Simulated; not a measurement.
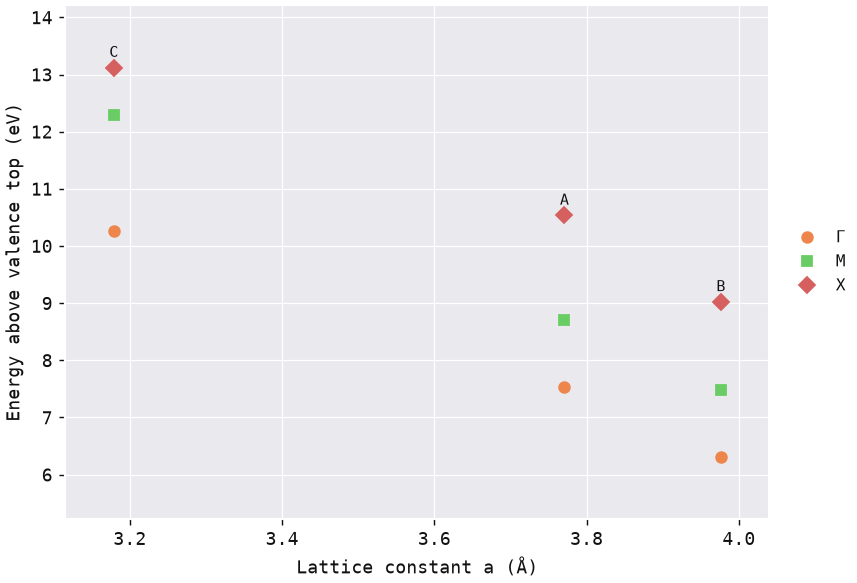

Lowest conduction level at each named k point, counted from the valence-band top at M, for three CsCl-type crystals against the lattice constant, each in a cell relaxed with r2SCAN. All by the program with r2SCAN0, without spin-orbit coupling, no moments; potentials: built-in PAW set.

### Which letter is which compound? They are KF, KBr and KCl.

A is KCl; B is KBr; C is KF.

### How does the value at Γ change from F to Br?

KF 10.27, KCl 7.53 and KBr 6.31 eV: it falls at each step to the heavier element.

### With the valence top at M, which of these have their lowest conduction level there too?

Not one of them; KF has it at Γ, KCl has it at Γ and KBr has it at Γ.

| compound | a (Å) | k mesh | Γ (eV) | M (eV) | X (eV) |
| --- | --- | --- | --- | --- | --- |
| KF | 3.179 | 6×6×6 | 10.27 | 12.30 | 13.12 |
| KCl | 3.771 | 6×6×6 | 7.53 | 8.71 | 10.54 |
| KBr | 3.976 | 4×4×4 | 6.31 | 7.48 | 9.02 |

The PAW data sets were made with another functional. The usual form of KF is rocksalt. The usual form of KCl is rocksalt. KBr: spin-orbit coupling is left out, which matters for Br. The usual form of KBr is rocksalt.

Cost: 3 timed runs behind this (r2SCAN0 single point; inputs of 2 atoms) took 42 to 49 s of wall time each, on 2 threads of Arm Neoverse V1 (where recorded). Launch command: `dft run input.yaml --threads 2 --pin off --max-ram 2211MiB --backend cpu --events-out ev --progress --plain --runs-dir out`. Some hosts were shared, and the program was a development build.
